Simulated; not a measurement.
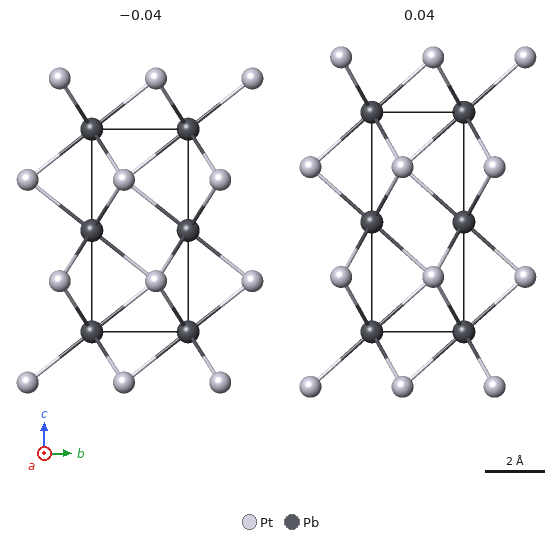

Crystalline PtPb (set up in P6_3/mmc), under uniaxial strain along c (a, b relaxed, atoms fixed by symmetry), with energies (extrapolated to zero smearing) counted from the relaxed crystal, which is the row at zero. The picture shows the first and the last member. Style: ball-and-stick. Shown: the cell of the calculation, along the a axis.

Computed with an electronic-structure code: DFT PBEsol, scalar-relativistic, plane waves, PAW. Set-up: plane-wave cutoff 420 eV; k-point mesh 18 × 18 × 8; occupations gaussian; smearing width 0.1 eV; no spin polarisation; force threshold 0.008 eV/Å.

```csv
strain,energy (meV/atom),a (Å),c (Å)
−0.04,6.89,3.826,6.975
−0.02,?,?,?
0.0,0.00,3.743,7.266
0.02,1.05,3.700,7.411
0.04,4.65,3.658,7.557
```

Q: Estimate the missing row from the others, and compare with the calculation.

A: A parabola through three neighbouring rows (−0.04, 0.0, 0.02) gives, with Lagrange weights, (0.3333)(6.89) + (1.0000)(0.00) + (−0.3333)(1.05) = 1.95 meV/atom. The calculation gives 1.92 meV/atom (a = 3.783 Å, c = 7.121 Å). The estimate is 0.03 meV/atom too high. From the first member to the last: Pb–Pt 2.815 → 2.834 Å.

The whole series:

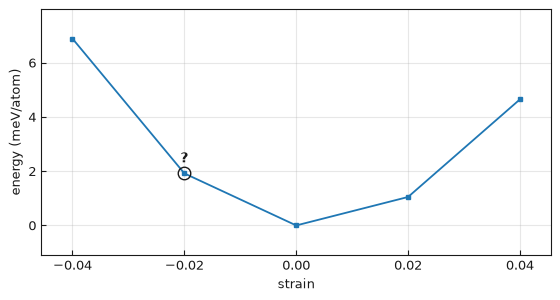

Each member starts from this one structure; whether another phase lies lower wasn't checked.

Wall-clock times with 4 atoms in the input, where recorded: PBEsol single point, 30 s; PBEsol cell relaxation (4 runs), 6.8 to 7.3 min each. They ran on one thread of Arm Neoverse V1. Launch command: `dft run input.yaml --threads 1 --pin off --max-ram 2560MiB --backend cpu --events-out ev --progress --plain --runs-dir out`. This isn't a like-for-like benchmark. The hosts were shared, so the times are rough. The program was a development build.
